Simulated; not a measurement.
Consider LiIn₁₆O₂₄ (cell with a defect).

Input

```
crystal:
  lattice:
    - [-5.5752353414, -3.2188636251, 4.9190313793]
    - [5.5752353414, -3.2188636251, 4.9190313793]
    - [0.0, 6.4377272503, 4.9190313793]
  atoms:
    - { symbol: In, position: [0.6427970986, 0.6427970986, 0.6427970986] }
    - { symbol: In, position: [0.1427970986, 0.1427970986, 0.6427970986] }
    - { symbol: In, position: [0.1427970986, 0.6427970986, 0.1427970986] }
    - { symbol: In, position: [0.6427970986, 0.1427970986, 0.1427970986] }
    - { symbol: In, position: [0.8572029014, 0.8572029014, 0.8572029014] }
    - { symbol: In, position: [0.3513770898, 0.3595262857, 0.8539902617], spin: 0.111 }
    - { symbol: In, position: [0.3572029014, 0.8572029014, 0.3572029014] }
    - { symbol: In, position: [0.8572029014, 0.3572029014, 0.3572029014] }
    - { symbol: In, position: [0.3572029014, 0.3572029014, 0.3572029014] }
    - { symbol: In, position: [0.8572029014, 0.8572029014, 0.3572029014] }
    - { symbol: In, position: [0.8572029014, 0.3572029014, 0.8572029014] }
    - { symbol: In, position: [0.3572029014, 0.8572029014, 0.8572029014] }
    - { symbol: In, position: [0.1427970986, 0.1427970986, 0.1427970986] }
    - { symbol: In, position: [0.6431628773, 0.6456703836, 0.1435456489], spin: 0.111 }
    - { symbol: In, position: [0.6427970986, 0.1427970986, 0.6427970986] }
    - { symbol: In, position: [0.1427970986, 0.6427970986, 0.6427970986] }
    - { symbol: O, position: [0.6017163991, 0.25, 0.3982836009] }
    - { symbol: O, position: [0.1017163991, 0.75, 0.3982836009] }
    - { symbol: O, position: [0.1017163991, 0.25, 0.8982836009] }
    - { symbol: O, position: [0.6029687161, 0.7482690829, 0.9069959532], spin: 0.111 }
    - { symbol: O, position: [0.25, 0.3982836009, 0.6017163991] }
    - { symbol: O, position: [0.75, 0.8982836009, 0.6017163991] }
    - { symbol: O, position: [0.7555981652, 0.3914686787, 0.1108444671], spin: 0.111 }
    - { symbol: O, position: [0.25, 0.8982836009, 0.1017163991] }
    - { symbol: O, position: [0.3907275918, 0.6004105179, 0.2541592772], spin: 0.111 }
    - { symbol: O, position: [0.8982836009, 0.1017163991, 0.25] }
    - { symbol: O, position: [0.8982836009, 0.6017163991, 0.75] }
    - { symbol: O, position: [0.3982836009, 0.1017163991, 0.75] }
    - { symbol: O, position: [0.3982836009, 0.75, 0.6017163991] }
    - { symbol: O, position: [0.8982836009, 0.25, 0.6017163991] }
    - { symbol: O, position: [0.8982836009, 0.75, 0.1017163991] }
    - { symbol: O, position: [0.4027763716, 0.2358884602, 0.1033553026], spin: 0.111 }
    - { symbol: O, position: [0.6092861057, 0.3998379092, 0.7532930213], spin: 0.111 }
    - { symbol: O, position: [0.1017163991, 0.8982836009, 0.75] }
    - { symbol: O, position: [0.1017163991, 0.3982836009, 0.25] }
    - { symbol: O, position: [0.6017163991, 0.8982836009, 0.25] }
    - { symbol: O, position: [0.75, 0.6017163991, 0.3982836009] }
    - { symbol: O, position: [0.25, 0.1017163991, 0.3982836009] }
    - { symbol: O, position: [0.2562250846, 0.5941825922, 0.9007100588], spin: 0.111 }
    - { symbol: O, position: [0.75, 0.1017163991, 0.8982836009] }
    - { symbol: Li, position: [0.5043042494, 0.4868561941, 0.0145664246], spin: 0.111 }
  host:
    lattice:
      - [2.7876176707, 1.6094318126, 4.9190313793]
      - [-2.7876176707, 1.6094318126, 4.9190313793]
      - [0.0, -3.2188636251, 4.9190313793]
    atoms:
      - { symbol: In, position: [0.6427970986, 0.6427970986, 0.6427970986] }
      - { symbol: In, position: [0.8572029014, 0.8572029014, 0.8572029014] }
      - { symbol: In, position: [0.3572029014, 0.3572029014, 0.3572029014] }
      - { symbol: In, position: [0.1427970986, 0.1427970986, 0.1427970986] }
      - { symbol: O, position: [0.0465672019, 0.75, 0.4534327981] }
      - { symbol: O, position: [0.75, 0.4534327981, 0.0465672019] }
      - { symbol: O, position: [0.4534327981, 0.0465672019, 0.75] }
      - { symbol: O, position: [0.9534327981, 0.25, 0.5465672019] }
      - { symbol: O, position: [0.5465672019, 0.9534327981, 0.25] }
      - { symbol: O, position: [0.25, 0.5465672019, 0.9534327981] }
basis:
  ecutwfc: 420
  xc_grid: 2
kpoints:
  mp_grid: { grid: [2, 2, 2], shift: [0.5, 0.5, 0.5] }
hamiltonian:
  xc: pbe
scf:
  occupations: { method: gaussian, width: 0.02 }
  lower_state_search: "off"
output:
  forces: true
  stress: false
  eigenvalues: true
  populations: true
  charged_corrections:
    defect_position: [0.5, 0.47916667, 0.02083333]
    epsilon: [[12.9761, 0.0, 0.0], [0.0, 12.9761, 0.0], [0.0, 0.0, 16.5193]]
  write_density: true
  write_potential: true
  elf: true
  volumetric_format: npy
magnetization:
  spin_polarized: true
relax:
  adjacent_minimum: "off"
  f_tol: 0.03
  max_steps: 40
```

Run with:

```sh
dft run input.yaml --threads 8 --pin off --max-ram 16384MiB --backend cpu --events-out ev --progress --plain --runs-dir out
```

The fields are those of the run's last geometry, not of the input's.

The program warned that a starting moment wasn't kept; spin-polarised, but the moments vanished.

The calculation used DFT PBE, scalar-relativistic, plane waves, PAW.

Q: What will maps of the valence pseudo-density and electron localisation function show?

A: In–O (2.20 Å): the density is about 0.48 e/Å³ at the midpoint; the ELF peaks at about 0.80 in the valence shell of O, 0.6 Å from its nucleus, and is about 0.15 at the midpoint (no shared electron pair shows on this line).

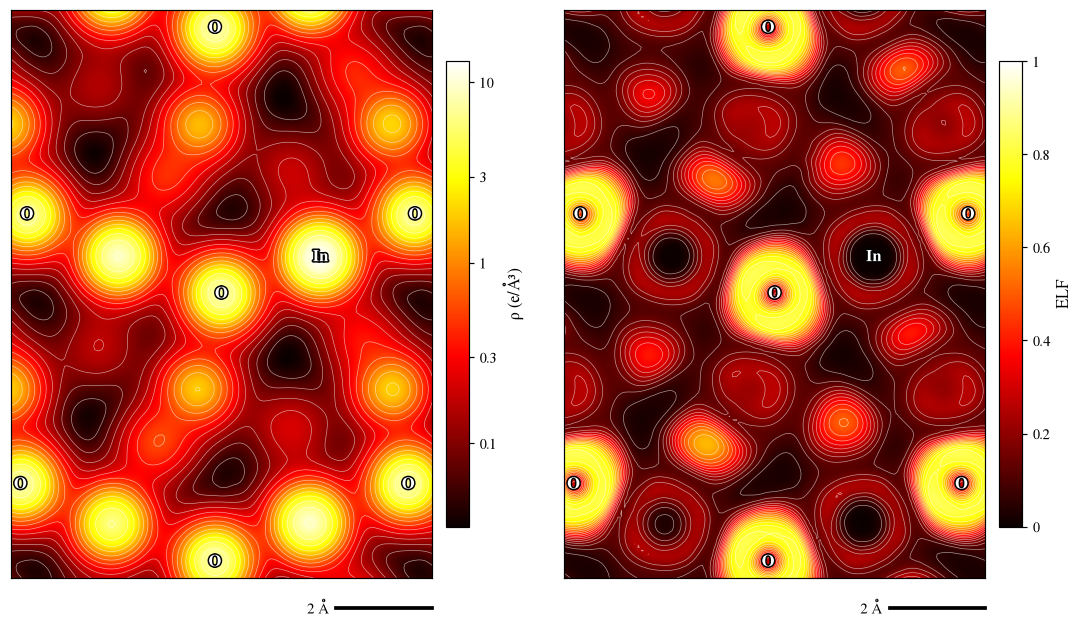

Computed valence pseudo-density and electron localisation function on the (011) plane of the calculation cell, in this order. Atoms just off the plane (In, 0.3 Å away and O, 0.9 Å away) can leave unmarked features too.

Core electrons are frozen (PAW), and the valence fields are smoothed inside the atomic spheres.

Run time: the PBE relaxation behind this (41 atoms in its input) took 4.8 min on 8 threads of Arm Neoverse V1, with a peak memory of 4.2 GiB. The machine was shared, so the time is rough. The program was a development build.
